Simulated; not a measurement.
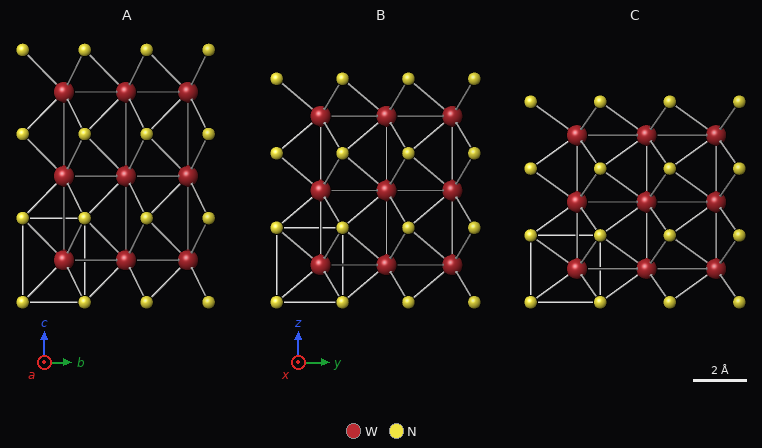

Crystalline WN (P-6m2): the ratio of the cell's length along z to its lengths across, counted as 1 for the reference, is changed at fixed volume (a c/a path), with the atoms kept at their fractional coordinates. x, y and z are the Cartesian axes of the input. Style: ball-and-stick. Shown: the cell of the calculation, repeated 2 × 3 × 3 with one cell outlined, along the a axis.

Computed with DFT r2SCAN, scalar-relativistic, plane waves, PAW. (plane-wave cutoff 500 eV; k-point mesh 21 × 21 × 18; occupations gaussian; smearing width 0.15 eV; no spin polarisation). Energies (free energies at the smearing named) are counted from the cell as listed in its source, which wasn't relaxed.

> Order these geometries by energy, lowest first.

Lowest first: B (the relative ratio 1.00, 0 meV/atom), A (the relative ratio 1.20, 199 meV/atom), C (the relative ratio 0.85, 345 meV/atom). Over the whole scan: the lowest computed point lies at the relative ratio 1.00 (0 meV/atom). At the ends of the scan the energy is 345 meV/atom (0.85) and 199 meV/atom (1.20). The unrelaxed reference is under a pressure of −0.8 GPa. The distortion keeps the space group P-6m2. At the relative ratio 1.20 the cell of the drawing goes a 2.890 → 2.720 Å, b 2.890 → 2.720 Å, c 2.830 → 3.196 Å.

Cost: 5 of the runs behind this (r2SCAN single point; inputs of 2 atoms) took 27 to 30 s of wall time each (median 30 s), on one thread (processor not recorded). The program was a development build.
